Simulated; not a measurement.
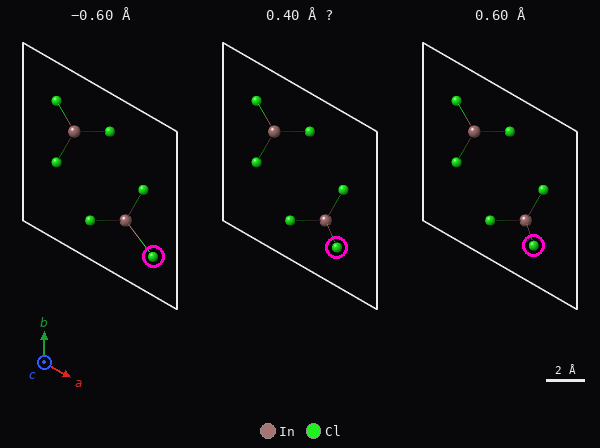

A scan of solid InCl$_{3}$ (P6_3/mmc): a Cl atom (one in each cell of 8 atoms) is moved towards the nearest copy of atom 4 (Cl) at 3.313 Å, all else fixed. A ball-and-stick model of the cell of the calculation, seen along the c axis. The ringed atoms are those of the scanned coordinate.

The calculation used an electronic-structure code, DFT LDA, scalar-relativistic, plane waves, PAW. Settings: plane-wave cutoff 420 eV; k-point mesh 3 × 3 × 8; occupations gaussian; smearing width 0.05 eV; no spin polarisation. Energies (free energies at the smearing named) are counted from the cell as listed in its source, which wasn't relaxed.

```json
{"displacement (Å)": "−0.60", "ΔE (meV/cell)": "891"}
{"displacement (Å)": "−0.40", "ΔE (meV/cell)": "481"}
{"displacement (Å)": "−0.20", "ΔE (meV/cell)": "160"}
{"displacement (Å)": "0.00", "ΔE (meV/cell)": "0"}
{"displacement (Å)": "0.20", "ΔE (meV/cell)": "94"}
{"displacement (Å)": "0.30", "ΔE (meV/cell)": "267"}
{"displacement (Å)": "0.40", "ΔE (meV/cell)": "?"}
{"displacement (Å)": "0.50", "ΔE (meV/cell)": "933"}
{"displacement (Å)": "0.60", "ΔE (meV/cell)": "1448"}
```

> Fill in the missing row.

A straight line between the two neighbours gives 600 meV/cell. A cubic through the four nearest rows (0.20, 0.30, 0.50, 0.60) gives, with Lagrange weights, (−0.1667)(94) + (0.6667)(267) + (0.6667)(933) + (−0.1667)(1448) = 543 meV/cell. The calculation gives 543 meV/cell, so the cubic is right to the digits shown and the straight line 57 meV/cell too high, as the curve bends upwards here.

The whole profile:

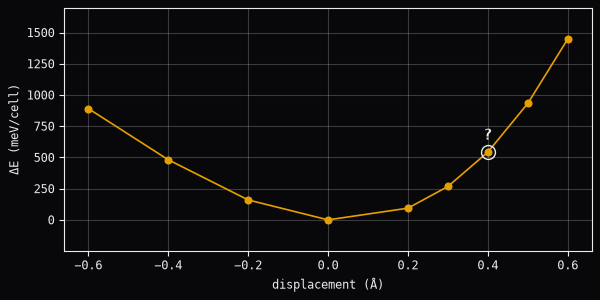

Time and hardware: 9 of the runs behind this (LDA single point; inputs of 8 atoms) took 7.6 to 14 s of wall time each (median 12 s), on 2 threads of Intel Xeon Platinum 8488C (Sapphire Rapids). Launch command: `dft run input.yaml --threads 2 --pin off --max-ram 2560MiB --backend cpu --events-out ev --progress --plain --runs-dir out`. The hosts were shared, so the times are rough. The program was a development build.
